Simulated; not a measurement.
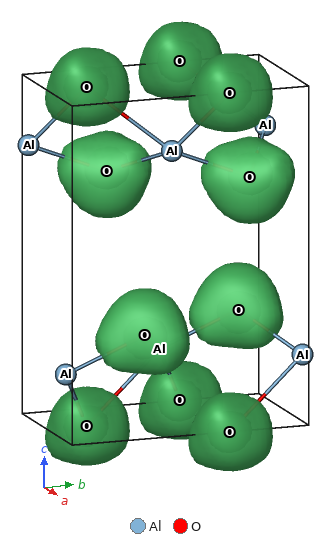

*Al2O3. Isosurface of the electron localisation function at 0.75 (green), seen slightly off an axis. Core shells and regions of very low density are left out. Sticks mark near contacts.*

Space group C2; a structure from a database of computed crystals, not necessarily the ambient phase; changed on purpose from its base cell (mode 4 frozen in at -0.358 Å, equal normal strain along x and y +0.0267); not relaxed (largest force 0.7 eV/Å); computed pressure about −8 GPa in this cell.

All numbers below come from an electronic-structure code, DFT LDA+D3(BJ), scalar-relativistic, plane waves, PAW.

Core electrons are frozen (PAW), and the valence fields are smoothed inside the atomic spheres.

```xyz
10
Lattice="2.8970 0.0000 0.0000 0.0000 5.0178 0.0000 0.0000 0.0000 6.9394" Properties=species:S:1:pos:R:3 pbc="T T T"
Al    2.5295    0.0000    1.3642
Al    1.0810    2.5089    1.3642
Al    0.3675    0.0000    5.5752
Al    1.8161    2.5089    5.5752
O     2.5571    1.6726    2.0343
O     1.1086    4.1815    2.0343
O     1.4485    0.8363    0.0000
O     0.0000    3.3452    0.0000
O     0.3399    1.6726    4.9051
O     1.7884    4.1815    4.9051
```

> Describe the localisation domains.

The ELF exceeds this value in six regions on O in which the atom's valence shell and bonds are merged, counted in one cell of 10 atoms. Any copies at cell faces, edges or corners count once. Profiles from the grid: Al–O (1.78 Å): the ELF peaks at about 0.85 in the valence shell of O, 0.7 Å from its nucleus, and is about 0.80 at the midpoint. Al–O (1.82 Å): the ELF peaks at about 0.85 in the valence shell of O, 0.7 Å from its nucleus, and is about 0.85 at the midpoint.

> Does the calculation give a band gap?

It is gapped, with a Kohn–Sham gap of 4.0 eV at the computed k-points, an upper bound to the gap of this method.

The LDA+D3(BJ) single point behind this (5 atoms in its input) needed 26 s (wall time) on one thread of Arm Neoverse N1, with a peak memory of 0.38 GiB. Launch command: `dft run input.yaml --threads 1 --pin off --max-ram 2048MiB --backend cpu --events-out ev --progress --plain --runs-dir out`. The host was shared, so the time is rough. The program was a development build.
